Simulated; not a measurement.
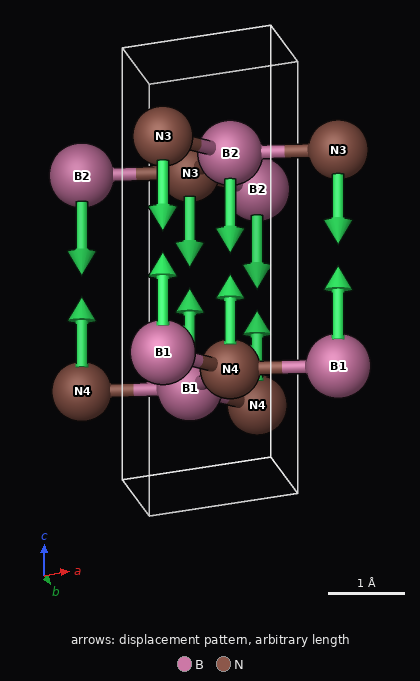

Normal modes of solid BN relaxed at 8 GPa, space group P6₃/mmc (No. 194), at the zone centre. The optical levels lie at 87 (×2), 215, 672, 782, 1392 (×4) cm⁻¹. One mode is drawn. The green arrows give the relative displacements of the atoms. Style: ball-and-stick. Shown: the cell of the calculation, from a free direction.

All numbers below come from an electronic-structure code, DFT PBEsol, scalar-relativistic, plane waves, PAW. Set-up: plane-wave cutoff 420 eV; k-point mesh 12 × 12 × 4; occupations fixed; target pressure 8 GPa; no spin polarisation.

Frequencies are those without the non-analytic (LO–TO) term.

**To which level does it belong?**

The level at 215 cm⁻¹. This is the B₁g mode, optical level 2 of 5, counted from below (close levels taken together), silent by symmetry (neither infrared- nor Raman-active). All motion is along c; whole layers move rigidly against one another; the kinetic energy is shared as N 54 %, B 46 %.

Cost: the PBEsol phonon run behind this took 1.9 min on one thread of Arm Neoverse N1. Launch command: `dft run input.yaml --threads 1 --pin off --max-ram 1228MiB --backend cpu --events-out ev --progress --plain --runs-dir out`. The host was shared with other jobs. The program was a development build.
